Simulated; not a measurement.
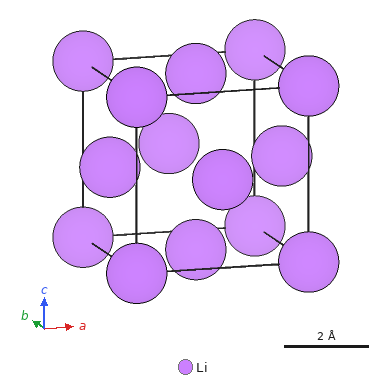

The crystal in a spheres-only representation, seen slightly off an axis. The conventional unit cell is outlined; an atom on or near a face, edge or corner is repeated at each equivalent position.

Size of the cell: a = 4.31 Å, b = 4.31 Å, c = 4.31 Å, α = 90.00°, β = 90.00°, γ = 90.00°.

How many atoms count towards one cell?

4 (lithium), counting shared atoms by their share.

Give the crystal system and centring.

Face-centred cubic.

Which space group does it belong to?

Fm-3m (No. 225), with Li on 4a.

Which prototype does it follow?

Face-centred cubic (Cu type).

The structure was taken from a structure listed in the Materials Project, with elements exchanged, so it need not be a known form of the compound. This is the structure after a relaxation with DFT PBEsol, scalar-relativistic, plane waves, PAW.

Time and hardware: the PBEsol cell relaxation behind this needed 2.3 s (wall time) on one thread of Intel Xeon 6975P-C (Granite Rapids), with a peak memory of 0.31 GiB. The host was shared, and the program was a development build.
